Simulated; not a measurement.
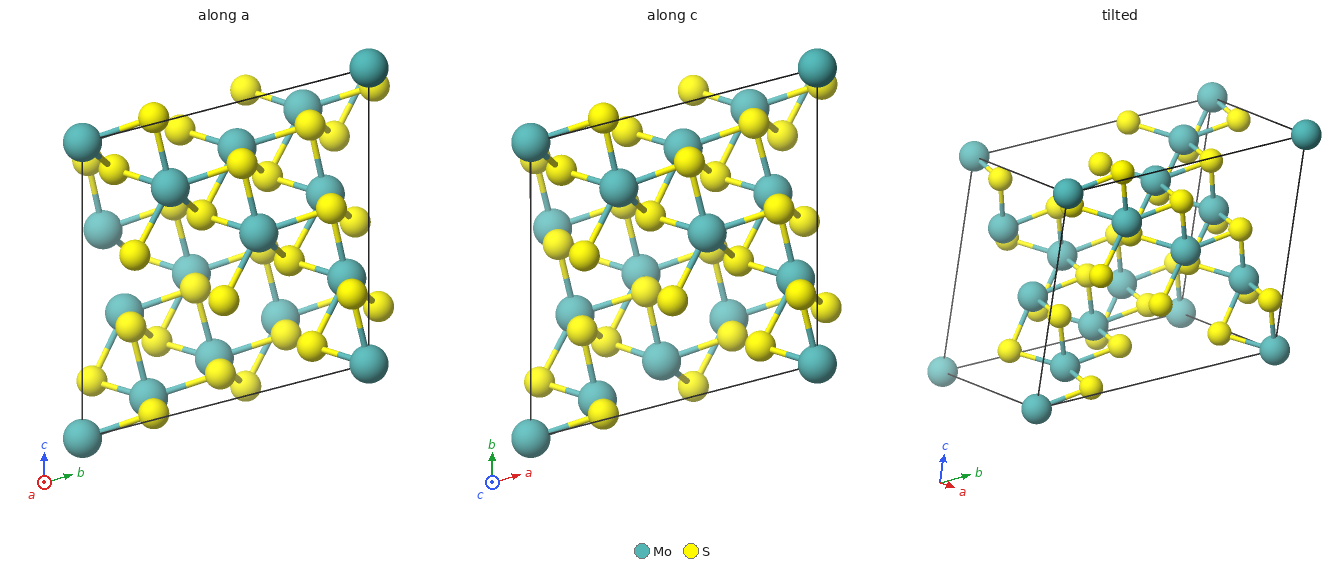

Structure drawing (ball-and-stick), viewed along the a axis, along the c axis and slightly off an axis. The lines enclose the simulation cell; boundary atoms appear with their images.

Cell constants: a = 9.965 Å, b = 9.965 Å, c = 9.965 Å, α = 70.38°, β = 70.38°, γ = 70.38°.

Counted as bonded: Mo–S up to 3.03 Å (cut-off distances).

The composition is Mo₁₃S₂₅.

**To which lattice type does it belong?**

Rhombohedral (trigonal R) lattice; the crystal system is trigonal.

**Which atoms are bonded to S?**

Each S has three Mo in a trigonal pyramidal arrangement at about 2.4 Å.

**Does the bonding give isolated units, chains, sheets or a framework?**

The bonds build Mo13S25 layers parallel to (111).

The structure comes from a structure listed in the Materials Project, repeated into a supercell with a point defect put in. The atoms were relaxed in a fixed cell with DFT PBE, scalar-relativistic, plane waves, PAW.

Cost: the PBE relaxation behind this (38 atoms in its input) needed 51 s of wall time on 4 threads of Intel Xeon 6975P-C (Granite Rapids), with a peak memory of 2 GiB. The host was shared, so the time is rough. The program was a development build.
